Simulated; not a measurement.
AlAs (2 atoms in the cell), run with an electronic-structure code.

```
crystal:
  lattice:
    - [0.0, 2.8145444719, 2.8145444719]
    - [2.8145444719, 0.0, 2.8145444719]
    - [2.8145444719, 2.8145444719, 0.0]
  atoms:
    - { symbol: Al, position: [0.0, 0.0, 0.0] }
    - { symbol: As, position: [0.75, 0.75, 0.75] }
basis:
  ecutwfc: "50 eV"
kpoints:
  mp_grid: { grid: [8, 8, 8] }
hamiltonian:
  xc: lda
scf:
  occupations: { method: gaussian, width: 0.02 }
  max_iter: 60
output:
  forces: true
  eigenvalues: true
  stress: true
```

Launched with:
```bash
dft run input.yaml --threads 1 --pin off --max-ram 1228MiB --backend cpu --events-out ev --progress --plain --runs-dir out
```

### Will this run converge, and how?

The run converged; it took 8 iterations. The residual falls at every step. The input holds a fault (a cutoff far too low). The SCF closed all the same, which doesn't make the results meaningful for the real system.

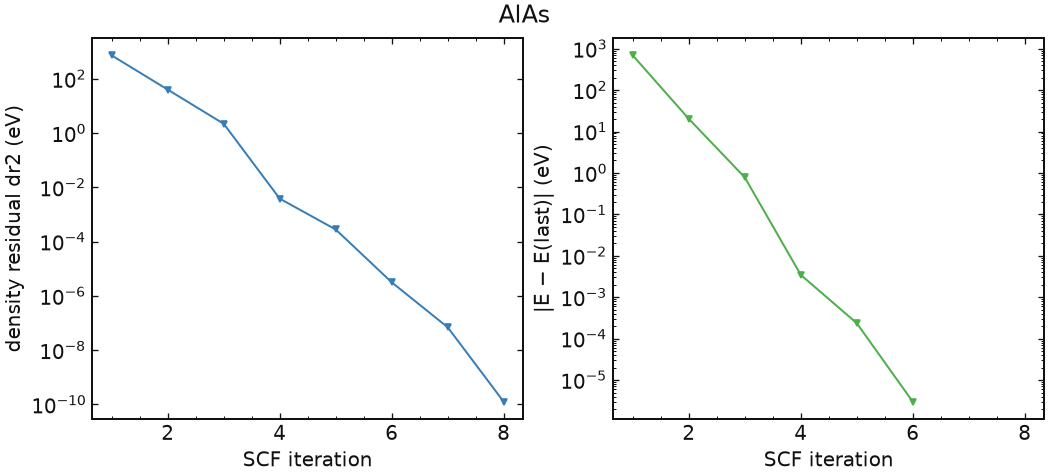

SCF iterations of a calculation: density residual dr2, distance of the Harris–Foulkes energy from its last value. Energy differences below 3 × 10⁻⁶ eV aren't drawn. The starting density is a sum of atomic densities corrected by a trained network.
